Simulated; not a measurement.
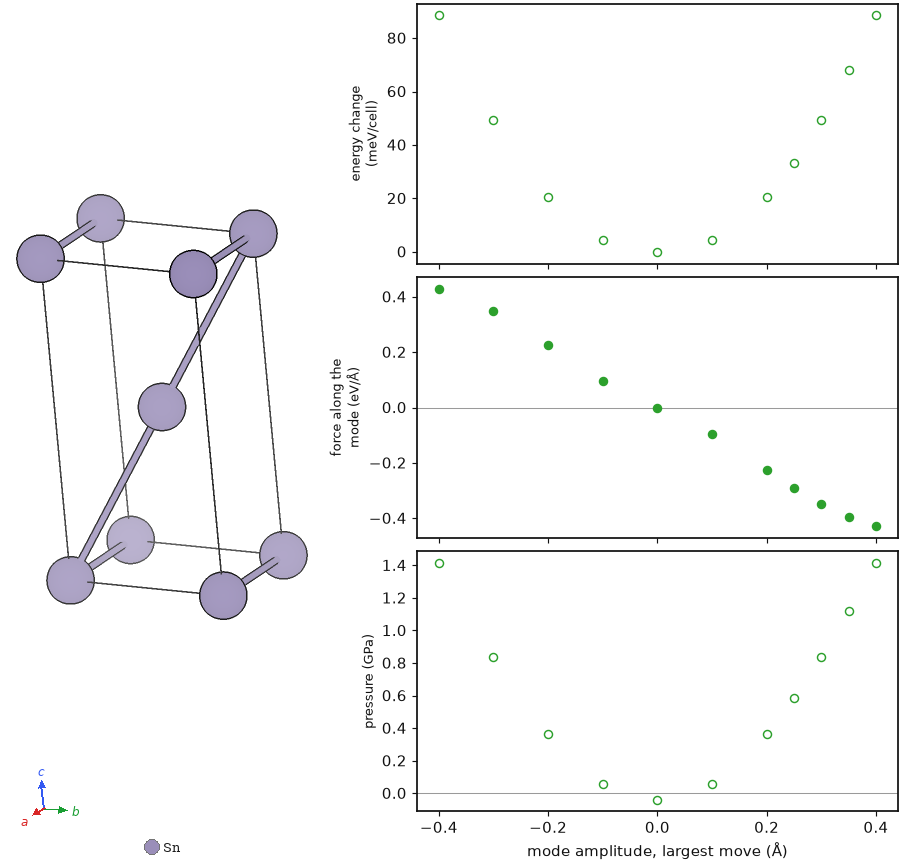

Plotted: energy change, force along the mode and pressure against mode amplitude for Sn, space group I4/mmm (No. 139). The cell is drawn beside the plot.

The given structure:
```
CELL_PARAMETERS angstrom
0.00000 -3.23465 0.00000
1.61733 -1.61733 -2.53388
4.85198 -1.61733 2.53388
ATOMIC_POSITIONS crystal
Sn 0.50000 0.50000 0.50000
Sn 0.00000 0.00000 0.00000
```

Displacement pattern for amplitude 1 (x, y, z for each atom, in the order of the cell):
| atom | x | y | z |
| --- | --- | --- | --- |
| Sn1 | −0.39 | 0.00 | 0.92 |
| Sn2 | 0.39 | 0.00 | −0.92 |

Computed with an electronic-structure code: a normal mode of the cell frozen into a crystal at growing amplitude, by plane-wave density functional theory with PAW datasets, free energies less that of the undisturbed cell, pressure positive in compression; scalar-relativistic. Level: PBEsol, no spin polarisation.

| setting | value |
| --- | --- |
| wave cutoff | 420 eV |
| k mesh | 22×22×22 |
| occupations | Gaussian |
| smearing width | 0.15 eV |
| k shift | (0, 0, 0) (mesh steps) |
| start | relaxed |

The points at mode amplitude −0.3, −0.1, 0.2 and 0.4 follow from computed ones by symmetry.

**Is the given structure stable along this path?**

Yes: the energy rises on both sides of the starting structure, which is therefore a minimum along this path.

**How does the force along the mode vary with mode amplitude?**

It falls from 0.4270 eV/Å at mode amplitude −0.40 Å to −0.4270 eV/Å at 0.40 Å, and changes sign near 0.00 Å.

The computed values:

```csv
"mode amplitude, largest move (Å)",energy change (meV/cell),force along the mode (eV/Å),pressure (GPa)
-0.40,88.5,0.4270,1.413
-0.30,49.2,0.3481,0.838
-0.20,20.4,0.2256,0.363
-0.10,4.4,0.0951,0.060
0.00,0.0,0.0000,-0.039
0.10,4.4,-0.0951,0.060
0.20,20.4,-0.2256,0.363
0.25,33.2,-0.2896,0.583
0.30,49.2,-0.3481,0.838
0.35,67.9,-0.3952,1.118
0.40,88.5,-0.4270,1.413
```

Cost: 7 of the runs behind this (PBEsol single point; inputs of 2 atoms) needed 60 to 96 s of wall time each (median 67 s), on 2 threads of Intel Xeon at 2.7 GHz. Launch command: `dft run input.yaml --threads 2 --pin off --max-ram 5120MiB --backend cpu --events-out ev --progress --plain --runs-dir out`. The hosts were shared with other jobs. The program was a development build.
